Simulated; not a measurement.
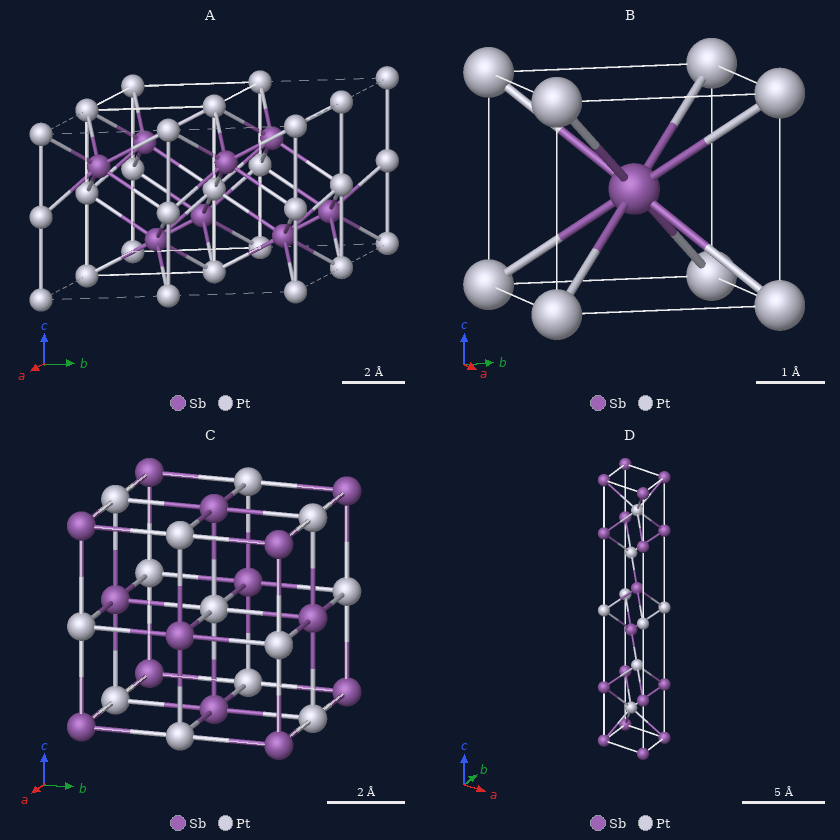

Four structures of SbPt, each relaxed to rest (conventional cells in solid outline, small ones repeated, each panel with its own scale). Method: DFT PBEsol, scalar-relativistic, plane waves, PAW, without spin polarisation.

> Name the structure in each panel.

A: nickel arsenide (NiAs) type, P6_3/mmc; B: 2 atoms a cell on a primitive tetragonal lattice, P4/mmm; C: rock salt (NaCl type), Fm-3m; D: 10 atoms a cell on a primitive hexagonal lattice, P-3m1.

> Rank them by energy, lowest first.

A, then C (+148 meV/atom), D (+208 meV/atom) and B (+335 meV/atom), energies at zero smearing.

> Collect the results in a table.

| panel | structure | E − E(lowest) (meV/atom) | volume (Å³/atom) | gap (eV) |
| --- | --- | --- | --- | --- |
| A | P6_3/mmc | 0 | 20.6 | metal |
| C | Fm-3m | 148 | 20.5 | metal |
| D | P-3m1 | 208 | 20.6 | metal |
| B | P4/mmm | 335 | 19.1 | metal |

Some of these may be structure types tried for this composition rather than known phases, and the most stable form need not be among them. Gaps are taken on the k-mesh, the band path or extra points of each run.

Wall times: PBEsol elastic-constant run (2 atoms), 12 s on 4 threads; PBEsol cell relaxation (3 runs, 2 to 10 atoms), 74 s to 7.6 min each on one thread. They ran on Arm Neoverse V1 or Arm Neoverse V2 (where recorded). The times give a sense of scale, and aren't a controlled comparison. Some hosts were shared, and the program was a development build.
